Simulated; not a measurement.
Cell and atoms:

```
Zr O
1.0
     4.64685    0.00000    0.00000
     0.00000    9.68650    0.00000
     0.00000    0.00000    5.11025
Zr O
8 16
Direct
  0.75442 0.38407 0.96719
  0.24558 0.88407 0.53281
  0.74558 0.61593 0.46719
  0.25442 0.11593 0.03281
  0.24558 0.61593 0.03281
  0.75442 0.11593 0.46719
  0.25442 0.38407 0.53281
  0.74558 0.88407 0.96719
  0.70205 0.30712 0.59395
  0.29795 0.80712 0.90605
  0.79795 0.69288 0.09395
  0.20205 0.19288 0.40605
  0.29795 0.69288 0.40605
  0.70205 0.19288 0.09395
  0.20205 0.30712 0.90605
  0.79795 0.80712 0.59395
  0.99759 0.47356 0.25832
  0.00241 0.97356 0.24168
  0.50241 0.52644 0.75832
  0.49759 0.02644 0.74168
  0.00241 0.52644 0.74168
  0.99759 0.02644 0.75832
  0.49759 0.47356 0.24168
  0.50241 0.97356 0.25832
```

> Summarise the structure in words.

The compound is ZrO$_{2}$. Its lattice is primitive orthorhombic, its space group Pbca (No. 61). It has 24 atoms to the cell (8 Zr, 16 O).

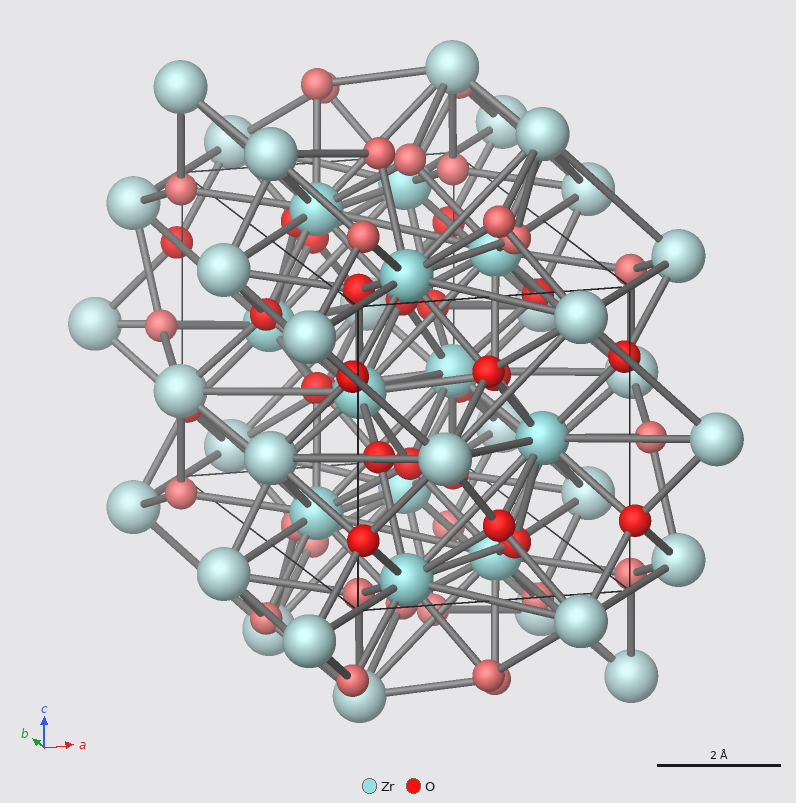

An orthographic ball-and-stick view of the structure, slightly off an axis. The conventional unit cell is drawn as a box. Atoms just outside the outline that bond to atoms inside are added, in fainter colours.

The model was built from a structure listed in the Materials Project. It was relaxed at fixed volume with DFT LDA, scalar-relativistic, plane waves, PAW.

At this level of theory the run's own cell isn't at rest (compressed, at 30 GPa), so its distances can differ from those at equilibrium, the more so the softer the solid.

Run time: the LDA fixed-volume relaxation behind this (24 atoms in its input) needed 3 min of wall time on 4 threads of virtual AMD Turin (Zen 5), with a peak memory of 1.6 GiB. The command was `dft run input.yaml --threads 4 --pin off --max-ram 10240MiB --backend cpu --events-out ev --progress --plain --runs-dir out`. The host was shared, and the program was a development build.
